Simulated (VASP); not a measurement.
Geometry relaxation, with input and output: CaNi₂ (part 2 of 3)

CaNi₂ (Fd-3m, 6 atoms in the cell); Kohn-Sham DFT of a periodic cell, PBE, VASP PAW PBE potentials, recommended, release 54, spin-polarised (VASP 6.6.1); cutoff 600 eV, 7×7×7 k-mesh, fermi-dirac of 0.05 eV, collinear spins. The structure derives from a Materials Project entry.

Geometry of the input (Å; fractional positions):
```
0.0000  3.5627  3.5627
3.5627  0.0000  3.5627
3.5627  3.5627  0.0000
Ni 0.1250  0.1250  0.6250
Ni 0.1250  0.6250  0.1250
Ni 0.6250  0.1250  0.1250
Ni 0.1250  0.1250  0.1250
Ca 0.7500  0.7500  0.7500
Ca 0.5000  0.5000  0.5000
```

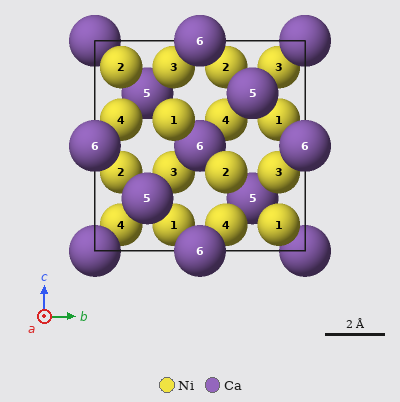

**Figure 1.** The structure as given in the input (spheres-only view of the cell 4 times as large as that of the calculation, set on its symmetry axes, along the a axis; atoms are numbered from 1 in the order of the input).

## Parts of OUTCAR, continued
```
 Subroutine IBZKPT returns following result:
 ===========================================

 Found     20 irreducible k-points:

 Following reciprocal coordinates:
            Coordinates               Weight
  0.000000  0.000000  0.000000      1.000000
  0.142857  0.000000  0.000000      8.000000
  0.285714  0.000000  0.000000      8.000000
  0.428571  0.000000  0.000000      8.000000
  0.142857  0.142857  0.000000      6.000000
  0.285714  0.142857  0.000000     24.000000
  0.428571  0.142857  0.000000     24.000000
 -0.428571  0.142857  0.000000     24.000000
 -0.285714  0.142857  0.000000     24.000000
 -0.142857  0.142857  0.000000     12.000000
  0.285714  0.285714  0.000000      6.000000
  0.428571  0.285714  0.000000     24.000000
 -0.428571  0.285714  0.000000     24.000000
 -0.285714  0.285714  0.000000     12.000000
  0.428571  0.428571  0.000000      6.000000
 -0.428571  0.428571  0.000000     12.000000
  0.428571  0.285714  0.142857     24.000000
 -0.428571  0.285714  0.142857     48.000000
 -0.428571  0.428571  0.142857     24.000000
 -0.285714  0.428571  0.142857     24.000000
   k-points           NKPTS =     20   k-points in BZ     NKDIM =     20   number of bands    NBANDS=     38
   number of dos      NEDOS =    301   number of ions     NIONS =      6
   total plane-waves  NPLWV =  64000
   dimension x,y,z NGX =    40 NGY =   40 NGZ =   40
   dimension x,y,z NGXF=    80 NGYF=   80 NGZF=   80
   ions per type =               4   2
   NGX,Y,Z   is equivalent  to a cutoff of  13.20, 13.20, 13.20 a.u.
   NGXF,Y,Z  is equivalent  to a cutoff of  26.40, 26.40, 26.40 a.u.
 SYSTEM =  CaNi2
   PREC   = accura    normal or accurate (medium, high low for compatibility)
   ISTART =      0    job   : 0-new  1-cont  2-samecut
   ICHARG =      2    charge: 1-file 2-atom 10-const
   ISPIN  =      2    spin polarized calculation?
   LNONCOLLINEAR =      F non collinear calculations
   LSORBIT =      F    spin-orbit coupling
   LASPH  =      T    aspherical Exc in radial PAW
   ENCUT  =  600.0 eV  44.10 Ry    6.64 a.u.  10.06 10.06 10.06*2*pi/ulx,y,z
   NELM   =    120;   NELMIN=  2; NELMDL= -5     # of ELM steps
   EDIFF  = 0.1E-05   stopping-criterion for ELM
   LREAL  =      F    real-space projection
   EDIFFG = -.2E-01   stopping-criterion for IOM
   NSW    =     40    number of steps for IOM
   IBRION =      2    ionic relax: 0-MD 1-quasi-New 2-CG
   NFREE  =      1    steps in history (QN), initial steepest desc. (CG)
   ISIF   =      3    stress and relaxation
   ISYM   =      2    0-nonsym 1-usesym 2-fastsym
   POTIM  = 0.5000    time-step for ionic-motion
   TEBEG  =    0.0;   TEEND  =   0.0 temperature during run
   PSTRESS=    0.0 pullay stress
   NELECT =      60.0000    total number of electrons
   NUPDOWN=      -1.0000    fix difference up-down
   EMIN   =  10.00;   EMAX   =-10.00  energy-range for DOS
   EFERMI =   0.00;   METHOD = LEGACY
   ISMEAR =    -1;   SIGMA  =   0.05  broadening in eV -4-tet -1-fermi 0-gaus
   EFERMI_NEDOS =   21; number of points for ismear=-14 and -15
   IALGO  =     68    algorithm
   IMIX   =      4    mixing-type and parameters
     AMIX     =   0.40;   BMIX     =  1.00
     AMIX_MAG =   1.60;   BMIX_MAG =  1.00
  volume/ion in A,a.u.               =      15.07       101.72
  Fermi-wavevector in a.u.,A,eV,Ry     =   1.427820  2.698189 27.737808  2.038671
  Thomas-Fermi vector in A             =   2.547949
   LORBIT       =     11    0 simple, 1 ext, 2 COOP (PROOUT), +10 PAW based schemes
   GGA     = PE    functional components
   LHFCALC =     F    Hartree Fock is set to
   AEXX    =    0.0000 exact exchange contribution
   IVDW    =     0    specifies the selected vdW correction
   LEPSILON=     F    determine dielectric tensor
   LRPA    =     F    only Hartree local field effects (RPA)
 conjugate gradient relaxation of ions
 spin polarized calculation
 RMM-DIIS sequential band-by-band and
  energy-cutoff  :      600.00
  volume of cell :       90.44
 maximum number of plane-waves:      3028
   NGX = 21   NGY = 21   NGZ = 21

--------------------------------------- Ionic step        1  -------------------------------------------

 number of electron      60.0000010 magnetization      -0.0000985

 number of electron      60.0000010 magnetization       0.0007478

 Free energy of the ion-electron system (eV)
  ---------------------------------------------------
  ext. energy  EPLUGINS =         0.00000000
  ---------------------------------------------------
  free energy    TOTEN  =       -26.87663604 eV

  energy without entropy =      -26.82644419  energy(sigma->0) =      -26.85154012

------------------------ aborting loop because EDIFF is reached ----------------------------------------

  FORCE on cell =-STRESS in cart. coord.  units (eV):
  Direction    XX          YY          ZZ          XY          YZ          ZX
  --------------------------------------------------------------------------------------
  -------------------------------------------------------------------------------------
  Total        1.8033730      1.8033730      1.8033730      0.0000000      0.0000000      0.0000000
  in kB       31.9478209     31.9478209     31.9478209      0.0000000      0.0000000      0.0000000
  external PRESSURE =      31.9478209 kB  Pullay stress =       0.0000000 kB

 VOLUME and BASIS-vectors are now :
 -----------------------------------------------------------------------------
  energy-cutoff  :      600.00
  volume of cell :       90.44
      direct lattice vectors                 reciprocal lattice vectors
     0.000000000  3.562664887  3.562664887    -0.140344381  0.140344381  0.140344381
     3.562664887  0.000000000  3.562664887     0.140344381 -0.140344381  0.140344381
     3.562664887  3.562664887  0.000000000     0.140344381  0.140344381 -0.140344381

 POSITION                                       TOTAL-FORCE (eV/Angst)
 -----------------------------------------------------------------------------------
      2.67200      2.67200      0.89067         0.000000     -0.000000      0.000000
      2.67200      0.89067      2.67200         0.000000     -0.000000      0.000000
      0.89067      2.67200      2.67200         0.000000     -0.000000      0.000000
      0.89067      0.89067      0.89067         0.000000     -0.000000      0.000000
      5.34400      5.34400      5.34400        -0.000000     -0.000000     -0.000000
      3.56266      3.56266      3.56266         0.000000      0.000000      0.000000
 -----------------------------------------------------------------------------------
    total drift:                                0.000000     -0.000000      0.000000

  FREE ENERGIE OF THE ION-ELECTRON SYSTEM (eV)
  ---------------------------------------------------
  free  energy   TOTEN  =       -26.8766360413 eV

  energy  without entropy=      -26.8264441909  energy(sigma->0) =      -26.85154012

--------------------------------------- Ionic step        2  -------------------------------------------

 number of electron      59.9999956 magnetization      -0.0001856

 number of electron      59.9999956 magnetization       0.0000579

------------------------ aborting loop because EDIFF is reached ----------------------------------------

  FORCE on cell =-STRESS in cart. coord.  units (eV):
  Direction    XX          YY          ZZ          XY          YZ          ZX
  --------------------------------------------------------------------------------------
  -------------------------------------------------------------------------------------
  Total       -0.3195970     -0.3195970     -0.3195970      0.0000000     -0.0000000     -0.0000000
  in kB       -5.4225346     -5.4225346     -5.4225346      0.0000000     -0.0000000     -0.0000000
  external PRESSURE =      -5.4225346 kB  Pullay stress =       0.0000000 kB

 VOLUME and BASIS-vectors are now :
 -----------------------------------------------------------------------------
  energy-cutoff  :      600.00
  volume of cell :       94.43
      direct lattice vectors                 reciprocal lattice vectors
    -0.000000000  3.614323233  3.614323233    -0.138338485  0.138338485  0.138338485
     3.614323233  0.000000000  3.614323233     0.138338485 -0.138338485  0.138338485
     3.614323233  3.614323233  0.000000000     0.138338485  0.138338485 -0.138338485

 POSITION                                       TOTAL-FORCE (eV/Angst)
 -----------------------------------------------------------------------------------
      2.71074      2.71074      0.90358        -0.000000     -0.000000     -0.000000
      2.71074      0.90358      2.71074        -0.000000     -0.000000     -0.000000
      0.90358      2.71074      2.71074        -0.000000     -0.000000     -0.000000
      0.90358      0.90358      0.90358        -0.000000     -0.000000     -0.000000
      5.42148      5.42148      5.42148        -0.000000      0.000000      0.000000
      3.61432      3.61432      3.61432         0.000000     -0.000000      0.000000
 -----------------------------------------------------------------------------------
    total drift:                                0.000000     -0.000000      0.000000

  FREE ENERGIE OF THE ION-ELECTRON SYSTEM (eV)
  ---------------------------------------------------
  free  energy   TOTEN  =       -26.9031805460 eV

  energy  without entropy=      -26.8510342006  energy(sigma->0) =      -26.87710737

--------------------------------------- Ionic step        3  -------------------------------------------

 number of electron      59.9999958 magnetization       0.0000279

 Free energy of the ion-electron system (eV)
  ---------------------------------------------------
  ext. energy  EPLUGINS =         0.00000000
  ---------------------------------------------------
  free energy    TOTEN  =       -26.90587948 eV

  energy without entropy =      -26.85407223  energy(sigma->0) =      -26.87997586

 E-fermi :   6.2879     XC(G=0): -11.3207     alpha+bet :-14.0514

 val. band max:        6.2869346848   @ k =   0.1429   0.0000   0.0000
 cond. band min:       6.2982511466   @ k =  -0.2857   0.4286   0.1429
 fundamental gap:      0.0113164618
 Fermi energy:         6.2878881503

 spin component 1

 k-point     1 :       0.0000    0.0000    0.0000
  band No.  band energies     occupation
      1     -34.0575      1.00000
      2     -33.9059      1.00000
      3     -15.2494      1.00000
      4     -15.2494      1.00000
      5     -15.2494      1.00000
      6     -14.9357      1.00000
      7     -14.9357      1.00000
      8     -14.9357      1.00000
      9      -0.5096      1.00000
     10       3.0178      1.00000
     11       3.3493      1.00000
     12       3.3493      1.00000
     13       3.3493      1.00000
     14       4.1331      1.00000
     15       4.1331      1.00000
     16       4.1331      1.00000
     17       4.1600      1.00000
     18       4.1600      1.00000
     19       5.5211      1.00000
     20       5.5211      1.00000
     21       5.5211      1.00000
     22       5.5683      1.00000
     23       5.5683      1.00000
     24       5.5683      1.00000
     25       5.6094      1.00000
     26       5.6094      1.00000
     27       6.4152      0.07268
     28       6.4152      0.07268
     29       6.4152      0.07268
     30       6.8379      0.00002
     31       6.8379      0.00002
     32       6.9211      0.00000
     33       6.9211      0.00000
     34       6.9211      0.00000
     35       7.2113      0.00000
     36       8.9639      0.00000
     37       8.9639      0.00000
     38       8.9639      0.00000

 k-point     2 :       0.1429    0.0000    0.0000
  band No.  band energies     occupation
      1     -34.0519      1.00000
      2     -33.9115      1.00000
      3     -15.2578      1.00000
      4     -15.2578      1.00000
      5     -15.2513      1.00000
      6     -14.9378      1.00000
      7     -14.9273      1.00000
      8     -14.9273      1.00000
      9      -0.3099      1.00000
     10       3.0705      1.00000
     11       3.3627      1.00000
     12       3.3819      1.00000
     13       3.3819      1.00000
     14       4.0622      1.00000
     15       4.1643      1.00000
     16       4.1643      1.00000
     17       4.1990      1.00000
     18       4.1990      1.00000
     19       5.3619      1.00000
     20       5.4325      1.00000
     21       5.4325      1.00000
     22       5.4556      1.00000
     23       5.4556      1.00000
     24       5.5625      1.00000
     25       5.5872      1.00000
     26       5.5872      1.00000
     27       6.0500      0.99148
     28       6.0500      0.99148
     29       6.2869      0.50477
     30       6.4152      0.07271
     31       7.0293      0.00000
     32       7.0957      0.00000
     33       7.0957      0.00000
     34       7.2901      0.00000
     35       7.2901      0.00000
     36       8.9518      0.00000
     37       8.9518      0.00000
     38       9.5443      0.00000

 k-point     3 :       0.2857    0.0000    0.0000
  band No.  band energies     occupation
      1     -34.0373      1.00000
      2     -33.9260      1.00000
      3     -15.2749      1.00000
      4     -15.2749      1.00000
      5     -15.2594      1.00000
      6     -14.9381      1.00000
      7     -14.9098      1.00000
      8     -14.9098      1.00000
      9       0.2505      1.00000
     10       3.0338      1.00000
     11       3.4656      1.00000
     12       3.4656      1.00000
     13       3.4833      1.00000
     14       3.8630      1.00000
     15       4.2311      1.00000
     16       4.2311      1.00000
     17       4.3443      1.00000
     18       4.3443      1.00000
     19       4.9729      1.00000
     20       5.1247      1.00000
     21       5.1247      1.00000
     22       5.1405      1.00000
     23       5.1991      1.00000
     24       5.1991      1.00000
     25       5.5496      1.00000
     26       5.5713      1.00000
     27       5.5713      1.00000
     28       5.7663      0.99997
     29       5.7663      0.99997
     30       6.4151      0.07277
     31       7.1357      0.00000
     32       7.5799      0.00000
     33       7.5799      0.00000
     34       7.7098      0.00000
     35       7.7098      0.00000
     36       8.9100      0.00000
     37       8.9100      0.00000
     38       9.9952      0.00000

 k-point     4 :       0.4286    0.0000    0.0000
  band No.  band energies     occupation
      1     -34.0221      1.00000
      2     -33.9412      1.00000
      3     -15.2875      1.00000
      4     -15.2875      1.00000
      5     -15.2696      1.00000
      6     -14.9343      1.00000
      7     -14.8970      1.00000
      8     -14.8970      1.00000
      9       0.9955      1.00000
     10       2.5439      1.00000
     11       3.5466      1.00000
     12       3.5466      1.00000
     13       3.6060      1.00000
     14       3.7884      1.00000
     15       4.3480      1.00000
     16       4.3480      1.00000
     17       4.5594      1.00000
     18       4.5594      1.00000
     19       4.5712      1.00000
     20       4.5867      1.00000
     21       4.7698      1.00000
     22       4.7698      1.00000
     23       4.9301      1.00000
     24       4.9301      1.00000
     25       5.5393      1.00000
     26       5.5459      1.00000
     27       5.5459      1.00000
     28       5.6949      0.99999
     29       5.6949      0.99999
     30       6.4151      0.07281
     31       7.3730      0.00000
     32       7.8874      0.00000
     33       7.8874      0.00000
     34       8.0115      0.00000
     35       8.0115      0.00000
     36       8.8681      0.00000
     37       8.8681      0.00000
     38       9.6901      0.00000
```

Launch command: `mpirun -np 1 vasp_std > vasp.out`.
